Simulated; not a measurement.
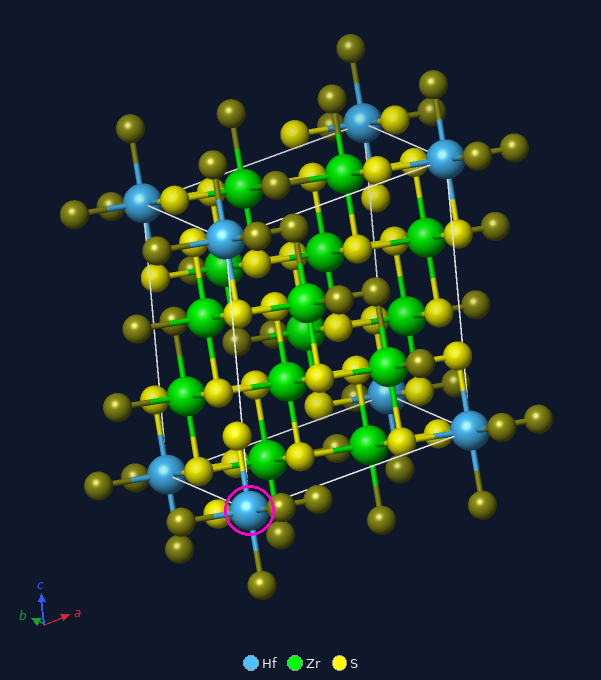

An orthographic ball-and-stick view of the structure, slightly off an axis. The box is the simulation cell; atoms on or close to its faces, edges and corners are drawn wherever they repeat. Every bond is drawn to its end, so some atoms lie outside the box, in fainter colours.

The composition is HfZr₈S₁₈.

To which atoms is each Zr bonded?

Answer. Each Zr has six S in an octahedral arrangement. Some metal-metal contacts may not be counted.

Describe the circled atom and its bonds.

Answer. It is the only hafnium atom in the cell, bonded to six S in an octahedral arrangement.

What is the topology of the bonding, in broad terms?

Answer. The contacts within bonding distance build HfZr8S18 layers parallel to (111).

Origin of the cell: a structure listed in the Materials Project, repeated into a supercell with a point defect put in. The atoms were relaxed in a fixed cell with DFT PBE, scalar-relativistic, plane waves, PAW.

Cost: the PBE relaxation behind this (27 atoms in its input) took 2 min on 4 threads of Arm Neoverse V1, with a peak memory of 2.1 GiB. The host was shared with other jobs. The program was a development build.
